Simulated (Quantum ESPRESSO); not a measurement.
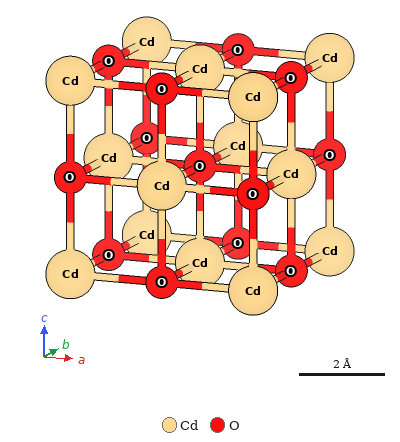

The input geometry (ball-and-stick view of the cell 4 times as large as that of the calculation, set on its symmetry axes, seen slightly off an axis). Near neighbours in the crystal (not all of them lie inside the picture): Cd has 6 O at 2.35 Å; O has 6 Cd at 2.35 Å.

Single-point calculation, with input and output: CdO (part 1 of 2)

System: CdO (2 atoms in the cell).
Method: Kohn-Sham DFT of a periodic cell, PBE, JTH 2.0 PBE, no spin polarisation (Quantum ESPRESSO 7.5).

The structure derives from an entry of the Crystallography Open Database.

### The input
```
&CONTROL
  calculation = 'scf'
  prefix = 'pwscf'
  outdir = './tmp'
  pseudo_dir = './pseudo'
  tprnfor = .true.
  tstress = .true.
  disk_io = 'nowf'
/
&SYSTEM
  ibrav = 0
  nat = 2
  ntyp = 2
  ecutwfc = 36
  ecutrho = 216
  nbnd = 15
  occupations = 'smearing'
  smearing = 'fd'
  degauss = 0.00999582
/
&ELECTRONS
  conv_thr = 4d-10
  electron_maxstep = 120
  mixing_beta = 0.5
/
ATOMIC_SPECIES
Cd   112.4140 Cd.GGA_PBE-JTH.UPF
O     15.9990 O.GGA_PBE-JTH.UPF
CELL_PARAMETERS angstrom
   0.0000000000    2.3495000000    2.3495000000
   2.3495000000    0.0000000000    2.3495000000
   2.3495000000    2.3495000000    0.0000000000
ATOMIC_POSITIONS crystal
Cd     0.0000000000    0.0000000000    0.0000000000
O      0.5000000000    0.5000000000    0.5000000000
K_POINTS automatic
10 10 10 0 0 0
```

Machine: 1 thread of Arm Neoverse V1, 24 GiB of memory available, shared host.

Launch command:
```bash
OMP_NUM_THREADS=1 pw.x -in pw.in > pw.out
```

### What the program printed
```
This program is part of the open-source Quantum ESPRESSO suite
     for quantum simulation of materials; please cite
         "P. Giannozzi et al., J. Phys.:Condens. Matter 21 395502 (2009);
         "P. Giannozzi et al., J. Phys.:Condens. Matter 29 465901 (2017);
         "P. Giannozzi et al., J. Chem. Phys. 152 154105 (2020);
          URL
     in publications or presentations arising from this work. More details at

     file Cd.GGA_PBE-JTH.UPF: wavefunction(s)  0S 5P 0P 4D 0D renormalized
     file O.GGA_PBE-JTH.UPF: wavefunction(s)  0S 2P 0P renormalized
     Message from routine setup:
     using ibrav=0 with symmetry is DISCOURAGED, use correct ibrav instead

     G-vector sticks info
     --------------------
     sticks:   dense  smooth     PW     G-vecs:    dense   smooth      PW
     Sum         583     379    121                 9377     5029     941

     Using Slab Decomposition

     bravais-lattice index     =            0
     lattice parameter (alat)  =       6.2790  a.u.
     unit-cell volume          =     175.0463 (a.u.)^3
     number of atoms/cell      =            2
     number of atomic types    =            2
     number of electrons       =        18.00
     number of Kohn-Sham states=           15
     kinetic-energy cutoff     =      36.0000  Ry
     charge density cutoff     =     216.0000  Ry
     scf convergence threshold =      4.0E-10
     mixing beta               =       0.5000
     number of iterations used =            8  plain     mixing
     Exchange-correlation= SLA PW PBX PBC
                           (   1   4   3   4   0   0   0)

     celldm(1)=   6.278983  celldm(2)=   0.000000  celldm(3)=   0.000000
     celldm(4)=   0.000000  celldm(5)=   0.000000  celldm(6)=   0.000000

     crystal axes: (cart. coord. in units of alat)
               a(1) = (   0.000000   0.707107   0.707107 )
               a(2) = (   0.707107   0.000000   0.707107 )
               a(3) = (   0.707107   0.707107   0.000000 )

     reciprocal axes: (cart. coord. in units 2 pi/alat)
               b(1) = ( -0.707107  0.707107  0.707107 )
               b(2) = (  0.707107 -0.707107  0.707107 )
               b(3) = (  0.707107  0.707107 -0.707107 )

     PseudoPot. # 1 for Cd read from file:
     Cd.GGA_PBE-JTH.UPF
     Pseudo is Projector augmented-wave + core cor, Zval = 12.0
     Generated using ATOMPAW code
     Shape of augmentation charge: BESSEL
     Using radial grid of 1087 points,  6 beta functions with:
                l(1) =   0
                l(2) =   0
                l(3) =   1
                l(4) =   1
                l(5) =   2
                l(6) =   2
     Q(r) pseudized with 0 coefficients

     PseudoPot. # 2 for O  read from file:
     O.GGA_PBE-JTH.UPF
     Pseudo is Projector augmented-wave + core cor, Zval =  6.0
     Generated using ATOMPAW code
     Shape of augmentation charge: SINC**2
     Using radial grid of  943 points,  4 beta functions with:
                l(1) =   0
                l(2) =   0
                l(3) =   1
                l(4) =   1
     Q(r) pseudized with 0 coefficients

     atomic species   valence    mass     pseudopotential
     Cd               12.00   112.41400     Cd( 1.00)
     O                 6.00    15.99900     O ( 1.00)

     48 Sym. Ops., with inversion, found

   Cartesian axes

     site n.     atom                  positions (alat units)
         1        Cd     tau(   1) = (   0.0000000   0.0000000   0.0000000  )
         2        O      tau(   2) = (   0.7071068   0.7071068   0.7071068  )

     number of k points=    47  Fermi-Dirac smearing, width (Ry)=  0.0100
                       cart. coord. in units 2pi/alat
        k(    1) = (   0.0000000   0.0000000   0.0000000), wk =   0.0020000
        k(    2) = (   0.0707107   0.0707107  -0.0707107), wk =   0.0160000
        k(    3) = (   0.1414214   0.1414214  -0.1414214), wk =   0.0160000
        k(    4) = (   0.2121320   0.2121320  -0.2121320), wk =   0.0160000
        k(    5) = (   0.2828427   0.2828427  -0.2828427), wk =   0.0160000
        k(    6) = (  -0.3535534  -0.3535534   0.3535534), wk =   0.0080000
        k(    7) = (   0.1414214  -0.0000000   0.0000000), wk =   0.0120000
        k(    8) = (   0.2121320   0.0707107  -0.0707107), wk =   0.0480000
        k(    9) = (   0.2828427   0.1414214  -0.1414214), wk =   0.0480000
        k(   10) = (   0.3535534   0.2121320  -0.2121320), wk =   0.0480000
        k(   11) = (  -0.2828427  -0.4242641   0.4242641), wk =   0.0480000
        k(   12) = (  -0.2121320  -0.3535534   0.3535534), wk =   0.0480000
        k(   13) = (  -0.1414214  -0.2828427   0.2828427), wk =   0.0480000
        k(   14) = (  -0.0707107  -0.2121320   0.2121320), wk =   0.0480000
        k(   15) = (   0.0000000  -0.1414214   0.1414214), wk =   0.0240000
        k(   16) = (   0.2828427  -0.0000000   0.0000000), wk =   0.0120000
        k(   17) = (   0.3535534   0.0707107  -0.0707107), wk =   0.0480000
        k(   18) = (   0.4242641   0.1414214  -0.1414214), wk =   0.0480000
        k(   19) = (  -0.2121320  -0.4949747   0.4949747), wk =   0.0480000
        k(   20) = (  -0.1414214  -0.4242641   0.4242641), wk =   0.0480000
        k(   21) = (  -0.0707107  -0.3535534   0.3535534), wk =   0.0480000
        k(   22) = (   0.0000000  -0.2828427   0.2828427), wk =   0.0240000
        k(   23) = (   0.4242641   0.0000000  -0.0000000), wk =   0.0120000
        k(   24) = (   0.4949747   0.0707107  -0.0707107), wk =   0.0480000
        k(   25) = (  -0.1414214  -0.5656854   0.5656854), wk =   0.0480000
        k(   26) = (  -0.0707107  -0.4949747   0.4949747), wk =   0.0480000
        k(   27) = (  -0.0000000  -0.4242641   0.4242641), wk =   0.0240000
        k(   28) = (   0.5656854  -0.0000000   0.0000000), wk =   0.0120000
        k(   29) = (  -0.0707107  -0.6363961   0.6363961), wk =   0.0480000
        k(   30) = (   0.0000000  -0.5656854   0.5656854), wk =   0.0240000
        k(   31) = (  -0.7071068   0.0000000   0.0000000), wk =   0.0060000
        k(   32) = (   0.2828427   0.1414214   0.0000000), wk =   0.0480000
        k(   33) = (   0.3535534   0.2121320  -0.0707107), wk =   0.0960000
        k(   34) = (  -0.2828427  -0.4242641   0.5656854), wk =   0.0960000
        k(   35) = (  -0.2121320  -0.3535534   0.4949747), wk =   0.0480000
        k(   36) = (   0.4242641   0.1414214  -0.0000000), wk =   0.0480000
        k(   37) = (  -0.2121320  -0.4949747   0.6363961), wk =   0.0960000
        k(   38) = (  -0.1414214  -0.4242641   0.5656854), wk =   0.0960000
        k(   39) = (  -0.0707107  -0.3535534   0.4949747), wk =   0.0960000
        k(   40) = (   0.0000000  -0.2828427   0.4242641), wk =   0.0480000
        k(   41) = (  -0.1414214  -0.5656854   0.7071068), wk =   0.0480000
        k(   42) = (  -0.0707107  -0.4949747   0.6363961), wk =   0.0960000
        k(   43) = (   0.0000000  -0.4242641   0.5656854), wk =   0.0480000
        k(   44) = (  -0.7071068   0.1414214   0.0000000), wk =   0.0240000
        k(   45) = (  -0.1414214  -0.4242641   0.7071068), wk =   0.0480000
        k(   46) = (  -0.0707107  -0.3535534   0.6363961), wk =   0.0480000
        k(   47) = (  -0.7071068   0.2828427   0.0000000), wk =   0.0240000

     Dense  grid:     9377 G-vectors     FFT dimensions: (  30,  30,  30)

     Smooth grid:     5029 G-vectors     FFT dimensions: (  24,  24,  24)

     Initial potential from superposition of free atoms

     starting charge      17.9998, renormalised to      18.0000
     Starting wfcs are   26 randomized atomic wfcs

     Self-consistent Calculation

     iteration #  1     ecut=    36.00 Ry     beta= 0.50
     Davidson diagonalization with overlap
     ethr =  1.00E-02,  avg # of iterations =  5.2

     total energy              =    -423.33832235 Ry
     estimated scf accuracy    <       0.51879598 Ry

     iteration #  2     ecut=    36.00 Ry     beta= 0.50
     Davidson diagonalization with overlap
     ethr =  2.88E-03,  avg # of iterations =  2.0

     total energy              =    -423.49260894 Ry
     estimated scf accuracy    <       0.30616267 Ry

     iteration #  3     ecut=    36.00 Ry     beta= 0.50
     Davidson diagonalization with overlap
     ethr =  1.70E-03,  avg # of iterations =  2.1

     total energy              =    -423.54813516 Ry
     estimated scf accuracy    <       0.00396090 Ry

     iteration #  4     ecut=    36.00 Ry     beta= 0.50
     Davidson diagonalization with overlap
     c_bands:  1 eigenvalues not converged
     ethr =  2.20E-05,  avg # of iterations =  6.8

     total energy              =    -423.54847303 Ry
     estimated scf accuracy    <       0.00021900 Ry

     iteration #  5     ecut=    36.00 Ry     beta= 0.50
     Davidson diagonalization with overlap
     ethr =  1.22E-06,  avg # of iterations =  7.6

     total energy              =    -423.54852054 Ry
     estimated scf accuracy    <       0.00000380 Ry

     iteration #  6     ecut=    36.00 Ry     beta= 0.50
     Davidson diagonalization with overlap
     c_bands:  1 eigenvalues not converged
     c_bands:  2 eigenvalues not converged
     ethr =  2.11E-08,  avg # of iterations =  4.1

     total energy              =    -423.54852681 Ry
     estimated scf accuracy    <       0.00000129 Ry

     iteration #  7     ecut=    36.00 Ry     beta= 0.50
     Davidson diagonalization with overlap
     ethr =  7.19E-09,  avg # of iterations =  2.2

     total energy              =    -423.54852692 Ry
     estimated scf accuracy    <          8.2E-10 Ry

     iteration #  8     ecut=    36.00 Ry     beta= 0.50
     Davidson diagonalization with overlap
     ethr =  4.53E-12,  avg # of iterations =  4.3

     total energy              =    -423.54852692 Ry
     estimated scf accuracy    <          1.1E-09 Ry

     iteration #  9     ecut=    36.00 Ry     beta= 0.50
     Davidson diagonalization with overlap
     ethr =  4.53E-12,  avg # of iterations =  1.3

     End of self-consistent calculation

          k = 0.0000 0.0000 0.0000 (   609 PWs)   bands (ev):

    -6.6000   4.0750   4.0750   4.0750   4.3791   4.3791   9.4050   9.4050
     9.4050  10.3460  25.3553  26.6374  27.8141  27.8141  27.8141

          k = 0.0707 0.0707-0.0707 (   624 PWs)   bands (ev):

    -6.5317   4.0340   4.0913   4.0913   4.3113   4.3113   8.5321   9.5462
     9.5462  11.3672  24.2801  26.5993  26.9458  26.9458  27.0764

          k = 0.1414 0.1414-0.1414 (   628 PWs)   bands (ev):

    -6.3467   3.8793   3.9746   3.9746   4.3162   4.3162   7.6233   9.9032
     9.9032  12.7410  22.0472  25.3949  25.3949  26.5531  27.1981

          k = 0.2121 0.2121-0.2121 (   631 PWs)   bands (ev):

    -6.1045   3.5816   3.7357   3.7357   4.4531   4.4531   7.1273  10.3239
    10.3239  13.9795  19.9964  23.9657  23.9657  26.5704  27.6299

          k = 0.2828 0.2828-0.2828 (   628 PWs)   bands (ev):

    -5.8956   3.2605   3.5513   3.5513   4.5788   4.5788   6.9826  10.6564
    10.6564  14.8656  18.5868  22.9866  22.9866  26.5951  28.2265

          k =-0.3536-0.3536 0.3536 (   628 PWs)   bands (ev):

    -5.8123   3.1225   3.4840   3.4840   4.6284   4.6284   6.9719  10.7825
    10.7825  15.1930  18.0805  22.6381  22.6381  26.6052  28.6143

          k = 0.1414-0.0000 0.0000 (   625 PWs)   bands (ev):

    -6.5116   4.0299   4.1113   4.1113   4.1598   4.4038   8.6390   9.3757
     9.3757  11.7090  24.4774  26.2389  26.2389  26.4034  26.7972

          k = 0.2121 0.0707-0.0707 (   631 PWs)   bands (ev):

    -6.3728   3.9060   3.9593   4.1058   4.1998   4.4149   7.9400   9.4807
     9.6778  12.8272  22.8649  24.5435  25.2736  26.6633  26.7284
```

Timing: the PBE single point behind this (2 atoms in its input) took 10 s of wall time on one thread of Arm Neoverse V1. The machine was shared, so the time is rough.
